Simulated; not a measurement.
```yaml
crystal:
  lattice:
    - [2.46900, 0.00000, 0.00000]
    - [0.00000, 8.05741, 0.00000]
    - [0.00000, 0.00000, 2.50807]
  atoms:
    - { symbol: Cu, position: [0.00000, 0.13387, 0.75000] }
    - { symbol: Cu, position: [0.50000, 0.63387, 0.75000] }
    - { symbol: Cu, position: [0.00000, 0.86613, 0.25000] }
    - { symbol: Cu, position: [0.50000, 0.36613, 0.25000] }
```

Space group Cmcm; a cell that goes back to a database of computed crystals (as listed there, or changed since), not necessarily the ambient phase; computed pressure about −7 GPa in this cell.

Computed with Kohn-Sham DFT of a periodic cell, PBEsol, JTH PAW.

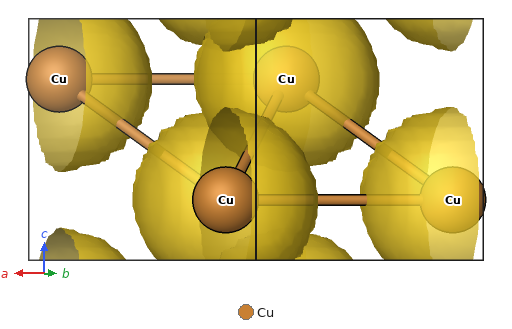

Cu. Isosurface of the valence electron density at 0.5 e/Å³ (yellow), seen along [110]. Sticks mark near contacts.

The density is the valence pseudo-density of a PAW calculation; it isn't the true density close to the nuclei.

Question: Which contacts does the surface bridge?

Answer: At this value the density breaks into separate islands; it holds about 90 % of the electrons treated as valence (semicore included). It bridges none of the near contacts. It is pinched off along the sampled Cu–Cu (2.47 Å) and Cu–Cu (2.57 Å) contacts. On the grid the lowest density along these lines, outside the cores, is 0.3 e/Å³ (Cu–Cu, 2.47 Å) and 0.26 e/Å³ (Cu–Cu, 2.57 Å).

Question: Does the calculation give a band gap?

Answer: It is metallic or semimetallic at this level of theory: no gap opens.

The PBEsol single point behind this (2 atoms in its input) took 36 s of wall time on 2 threads of AMD EPYC (Zen 3), with a peak memory of 0.75 GiB. Launch command: `dft run input.yaml --threads 2 --pin off --max-ram 5632MiB --backend cpu --events-out ev --progress --plain --runs-dir out`. The host was shared, so the time is rough. The program was a development build.
